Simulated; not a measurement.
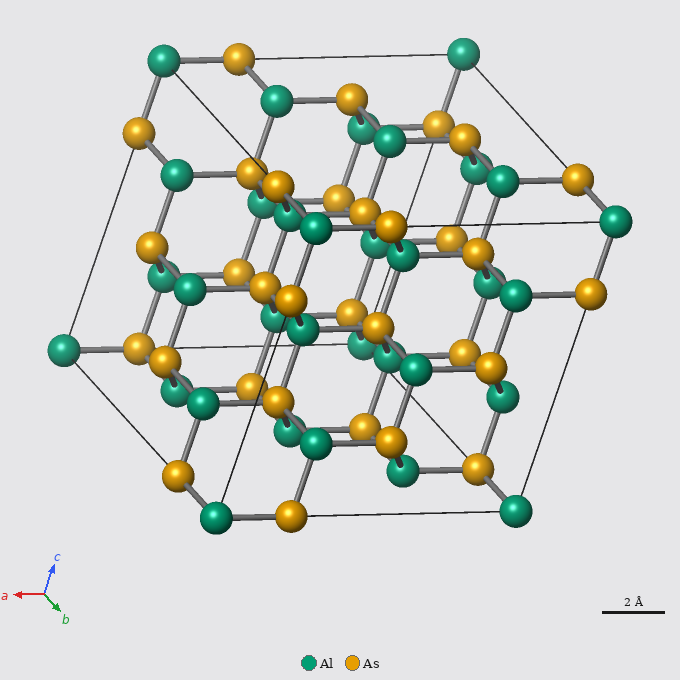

**Figure 1.** The structure (ball-and-stick view of the cell of the calculation, seen at an oblique angle).

# Single-point calculation of AlAs (part 1 of 2)

- system: AlAs (32 atoms in the cell)
- method: DFT PBE, scalar-relativistic, plane waves, PAW, no spin polarisation

The structure derives from a Materials Project entry. It belongs to a series of runs on one base structure; here: the perfect crystal in a cell of 32 atoms.

## Log
```
Engine: dft, x86_64-unknown-linux-gnu
Pseudopotentials: kind: paw
Pseudopotential: Al, paw, valence charge 3, recommended cutoff 420 eV (normal), Al.paw
Pseudopotential: As, paw, valence charge 15, recommended cutoff 420 eV (normal), As.paw
Functional definition: PBE
  parameter kappa = 0.804
  parameter beta = 0.06672455060314922
  exchange = pbe_x(kappa = kappa, mu = beta*pi^2/3)
  correlation = pbe_c(beta = beta)
Crystal: 32 atoms, lattice volume = 751.708 Å³
Basis set: ecut = 420 eV, 14771 PW (Γ), exchange–correlation on 144×144×144 points (8 copies of the dense FFT grid, shifted against one another)
Bands: 176, of which v1, the nominal top of the filled ones, is band 144 counted from 1 (143 counted from 0)
Symmetry: 384 space group operations
Space group: F-43m (ITA 216), of the structure as read, at distance tolerance 9.1e-5 Å
k-points: 4 of 27 (time reversal used)
Non-local potential: Al, projectors of the file, l = 0: 2, l = 1: 2, l = 2: 1
Non-local potential: As, projectors of the file, l = 0: 2, l = 1: 2, l = 2: 3, l = 3: 1
PAW form: soft (Blöchl's): semilocal exchange-correlation on the pseudo side does not see the compensation charge
PAW one-centre angular grid: Al, 110 points (default); XC on 64 Gauss nodes
PAW one-centre angular grid: As, 590 points (default); XC on 64 Gauss nodes
Initial density: superposition of atomic densities (neutral atoms: chi_scale 0, normalization atom), corrected by the library's trained network
Initial wavefunctions: pseudopotential atomic-orbital guess
Functional: x = pbe(κ = 0.804, μ = 0.2195149727645171), c = pbe(β = 0.06672455060314922)
SCF iter   1: F=—  HF=-86313.866877 eV  |F-HF|=—  |Δ(HF+E_count)|=         —  Δρ=1.81e-3  dr2=4.72e-2  ethr=1.77e-3  ⟨swp⟩=5.8  Hψ=2644  notcnv=0  defer=26
preconditioner: auto → Resta (q_TF=auto, 2.325 Å⁻¹)  ε∞=4.5  [insulator: Δε(μ)=1.477 eV  Ē_g=8.239 eV  σ=0.010 eV  W_gap=1.00  n_scr=140 (ndim 8)  ℏωp=15.3 eV  f_vac=0.008  D(μ)=0.00/eV (n_scr^D=0)  ε∞_Penn≈4.5]
SCF iter   2: F=—  HF=-86313.853756 eV  |F-HF|=—  |Δ(HF+E_count)|=   1.31e-2  Δρ=9.42e-4  dr2=1.31e-2  ethr=1.64e-5  ⟨swp⟩=2.0  Hψ=901  notcnv=0  defer=105
SCF iter   3: F=—  HF=-86313.851862 eV  |F-HF|=—  |Δ(HF+E_count)|=   1.89e-3  Δρ=2.05e-4  dr2=4.91e-4  ethr=4.55e-6  ⟨swp⟩=2.0  Hψ=876  notcnv=0  defer=65
automatic band count: iteration 3 solves 166 bands in place of 176: the levels show a gap, and the empty bands left out lie too high to hold charge; the band table lists the bands solved (type scf.n_extra_bands for more)
SCF iter   4: F=—  HF=-86313.852283 eV  |F-HF|=—  |Δ(HF+E_count)|=   4.22e-4  Δρ=7.48e-5  dr2=7.14e-5  ethr=1.70e-7  ⟨swp⟩=2.0  Hψ=1175  notcnv=0  defer=65
SCF iter   5: F=—  HF=-86313.852038 eV  |F-HF|=—  |Δ(HF+E_count)|=   2.45e-4  Δρ=3.65e-5  dr2=1.38e-5  ethr=2.48e-8  ⟨swp⟩=2.0  Hψ=1175  notcnv=0  defer=65
SCF iter   6: F=—  HF=-86313.851955 eV  |F-HF|=—  |Δ(HF+E_count)|=   8.34e-5  Δρ=9.95e-6  dr2=7.19e-7  ethr=4.81e-9  ⟨swp⟩=2.0  Hψ=1170  notcnv=0  defer=65
SCF iter   7: F=-86313.851956 eV  HF=-86313.851956 eV  |F-HF|=4.10e-9  |Δ(HF+E_count)|=   1.22e-6  Δρ=1.51e-6  dr2=1.86e-8  ethr=3.47e-11  ⟨swp⟩=9.5  Hψ=2671  notcnv=0
SCF 1 converged in 7 iterations: F = -86313.851956 eV  dr2 = 1.86e-8
  greatest PAW one-centre occupation: 0.999 electrons in one spin orbital (limit 2), on the As atom at site 31 (counted from 0), in its partial waves of l = 2
```

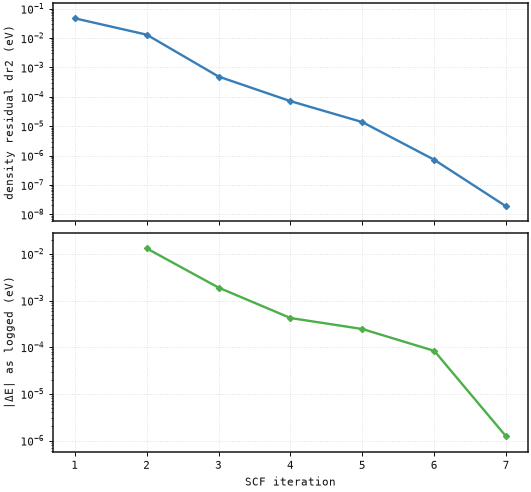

**Figure 2.** Convergence of the self-consistent field: density residual dr2 and size of the energy change against the SCF iteration. The residual falls at every step.

```
SCF converged after 7 iterations
Free energy (F): -86313.851956 eV
Harris-Foulkes:  -86313.851956 eV  (|F-HF|=4.10e-9)
Internal energy: -86313.851956 eV  (E = F + TS)
E sigma→0 (E₀):  -86313.851956 eV
Fermi energy:    6.737491 eV
--- Per-component energies (eV) ---
  E_band       = -4360.765733
  E_kinetic    = 2012.514433
  E_local      = -34252.706089  (includes V_loc(G=0)·N_el)
  E_nonlocal   = -10560.656979
  E_hartree    = 18262.307328
  E_xc         = -1898.261672
  E_vxc        = -1725.410037  (∫ρ·V_xc dr)
  E_paw        = -36848.687756  (= ΣΔE_a)
  E_vpaw       = 3640.855128  (= ΣTr[D̂ρ^β])
  E_aug_tail   = 0.000107  (compensation charges beyond the density's cutoff)
  E_ewald      = -23028.361329
  E_smearing   = -0.000000  (= −TS)
  E_closure    = 0.000000  (closes the sum)
  Σ components = -86313.851956   (vs F -86313.851956, Δ=0.00e0)
--- Forces (eV/Å), atoms counted from 1 ---
  atom   1  Al     0.00000000     0.00000000    -0.00000000
  atom   2  Al     0.00000000     0.00000000    -0.00000000
  atom   3  Al     0.00000000     0.00000000    -0.00000000
  atom   4  Al     0.00000000     0.00000000    -0.00000000
  atom   5  Al     0.00000000     0.00000000     0.00000000
  atom   6  Al     0.00000000     0.00000000    -0.00000000
  atom   7  Al     0.00000000    -0.00000000    -0.00000000
  atom   8  Al     0.00000000     0.00000000     0.00000000
  atom   9  Al     0.00000000     0.00000000     0.00000000
  atom  10  Al     0.00000000     0.00000000    -0.00000000
  atom  11  Al     0.00000000    -0.00000000     0.00000000
  atom  12  Al     0.00000000     0.00000000    -0.00000000
  atom  13  Al     0.00000000     0.00000000    -0.00000000
  atom  14  Al     0.00000000     0.00000000     0.00000000
  atom  15  Al     0.00000000    -0.00000000    -0.00000000
  atom  16  Al     0.00000000     0.00000000     0.00000000
  atom  17  As     0.00000000    -0.00000000    -0.00000000
  atom  18  As     0.00000000    -0.00000000     0.00000000
  atom  19  As     0.00000000    -0.00000000     0.00000000
  atom  20  As    -0.00000000    -0.00000000     0.00000000
  atom  21  As     0.00000000    -0.00000000    -0.00000000
  atom  22  As    -0.00000000    -0.00000000    -0.00000000
  atom  23  As     0.00000000    -0.00000000    -0.00000000
  atom  24  As    -0.00000000    -0.00000000     0.00000000
  atom  25  As     0.00000000    -0.00000000    -0.00000000
  atom  26  As    -0.00000000    -0.00000000    -0.00000000
  atom  27  As    -0.00000000    -0.00000000    -0.00000000
  atom  28  As    -0.00000000    -0.00000000    -0.00000000
  atom  29  As    -0.00000000    -0.00000000    -0.00000000
  atom  30  As    -0.00000000    -0.00000000     0.00000000
  atom  31  As    -0.00000000    -0.00000000    -0.00000000
  atom  32  As    -0.00000000    -0.00000000    -0.00000000
  max |Σ_I F_I| component: 6.70e-17 eV/Å
--- Stress (GPa, compression-positive) ---
        0.015358       0.000000      -0.000000
        0.000000       0.015358      -0.000000
        0.000000      -0.000000       0.015358
  P = ⅓ Tr σ = 0.0154 GPa (0.154 kbar)
--- Band table (eV) ---
  k-point 0: bands = ["-28.3872", "-28.3872", "-28.3872", "-28.3865", "-28.3865", "-28.3865", "-28.3862", "-28.3862", "-28.3862", "-28.3862", "-28.3862", "-28.3862", "-28.3862", "-28.3862", "-28.3862", "-28.3862", "-28.3862", "-28.3862", "-28.3858", "-28.3858", "-28.3858", "-28.3858", "-28.3858", "-28.3858", "-28.3858", "-28.3858", "-28.3858", "-28.3858", "-28.3858", "-28.3858", "-28.3857", "-28.3857", "-28.3857", "-28.3857", "-28.3857", "-28.3857", "-28.3857", "-28.3857", "-28.3857", "-28.3857",
      "-28.3857", "-28.3857", "-28.3849", "-28.3849", "-28.3849", "-28.3849", "-28.3849", "-28.3849", "-28.3776", "-28.3776", "-28.3776", "-28.3771", "-28.3771", "-28.3770", "-28.3770", "-28.3770", "-28.3770", "-28.3770", "-28.3770", "-28.3770", "-28.3770", "-28.3770", "-28.3770", "-28.3770", "-28.3770", "-28.3770", "-28.3770", "-28.3770", "-28.3770", "-28.3770", "-28.3770", "-28.3770", "-28.3770", "-28.3770", "-28.3770", "-28.3770", "-28.3770", "-28.3764", "-28.3764", "-28.3764",
      "-5.6843", "-4.4200", "-4.4200", "-4.4200", "-4.4200", "-4.4200", "-4.4200", "-4.4200", "-4.4200", "-4.4200", "-4.4200", "-4.4200", "-4.4200", "-3.8341", "-3.8341", "-3.8341", "0.6870", "0.6870", "0.6870", "1.5326", "1.5326", "1.5326", "1.5326", "1.5326", "1.5326", "1.5326", "1.5326", "1.5326", "1.5326", "1.5326", "1.5326", "3.2339", "3.2339", "3.2339", "3.2339", "3.2339", "3.2339", "3.2339", "3.2339", "3.2339",
      "3.2339", "3.2339", "3.2339", "3.8974", "3.8974", "3.8974", "3.8974", "3.8974", "3.8974", "5.1202", "5.1202", "5.1202", "5.1202", "5.1202", "5.1202", "5.1202", "5.1202", "5.1202", "5.1202", "5.1202", "5.1202", "5.9854", "5.9854", "5.9854", "7.4896", "7.4896", "7.4896", "7.7627", "8.2848", "8.2848", "8.2848", "9.3221", "9.3221", "9.3221", "9.3221", "9.3221", "9.3221", "9.3221", "9.3221", "9.3221",
      "9.3221", "9.3221", "9.3221", "10.2279", "10.2279", "10.2279"]
```

Run time: a run of the PBE single point behind this (32 atoms in its input) needed 26 s of wall time on 4 threads of Intel Xeon at 2.5 GHz (Skylake/Cascade Lake), with a peak memory of 2.3 GiB. The command was `dft run input.yaml --threads 4 --pin off --max-ram 10240MiB --backend cpu --events-out ev --progress --plain --runs-dir out`. The host was shared, and the program was a development build.
